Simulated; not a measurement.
Take the following structure.

```yaml
crystal:
  lattice:
    - [5.09015, 0.00000, 0.00000]
    - [0.00000, 5.09015, 0.00000]
    - [0.00000, 0.00000, 5.09015]
  atoms:
    - { symbol: Zr, position: [0.00000, 0.00000, 0.00000] }
    - { symbol: O, position: [0.25000, 0.75000, 0.75000] }
    - { symbol: O, position: [0.25000, 0.25000, 0.75000] }
    - { symbol: Zr, position: [0.00000, 0.50000, 0.50000] }
    - { symbol: O, position: [0.25000, 0.25000, 0.25000] }
    - { symbol: O, position: [0.25000, 0.75000, 0.25000] }
    - { symbol: Zr, position: [0.50000, 0.00000, 0.50000] }
    - { symbol: O, position: [0.75000, 0.75000, 0.25000] }
    - { symbol: O, position: [0.75000, 0.25000, 0.25000] }
    - { symbol: Zr, position: [0.50000, 0.50000, 0.00000] }
    - { symbol: O, position: [0.75000, 0.25000, 0.75000] }
    - { symbol: O, position: [0.75000, 0.75000, 0.75000] }
```

Give a crystallographic description of this input.

Answer. Chemical formula ZrO$_{2}$. Its lattice is face-centred cubic, its space group Fm-3m (No. 225). In terms of structure types, this is fluorite (CaF₂ type). It has 12 atoms to the cell (4 Zr, 8 O). Zr bonds to eight O in a cubic arrangement at 2.20 Å. O is coordinated by four Zr in a tetrahedral arrangement at 2.20 Å. Some metal-metal contacts may not be counted. The bonds build a three-dimensional framework.

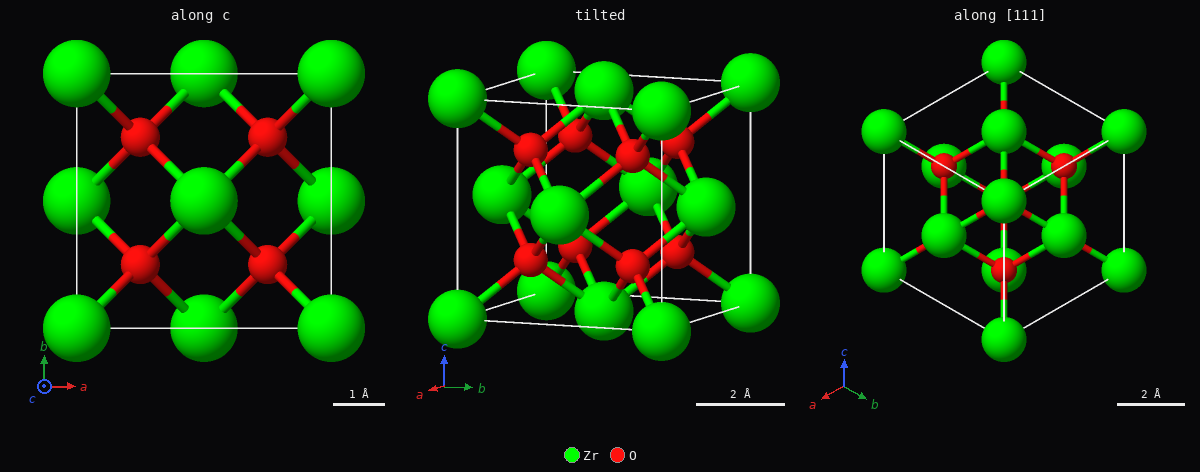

Drawn in the ball-and-stick manner and seen along the c axis, slightly off an axis and along [111]. Thin lines show the conventional unit cell, with boundary atoms drawn in all their periodic places.

Origin of the cell: a structure listed in the Materials Project. Earlier steps of the study may have refined or changed the cell and positions. An electronic-structure calculation with the program was run on it.

Time and hardware: a run of the r2SCAN single point behind this (3 atoms in its input) needed 2.3 s of wall time on one thread of Arm Neoverse V1, with a peak memory of 0.35 GiB. Launch command: `dft run input.yaml --threads 1 --pin off --max-ram 2560MiB --backend cpu --events-out ev --progress --plain --runs-dir out`. The host was shared, so the time is rough. The program was a development build.
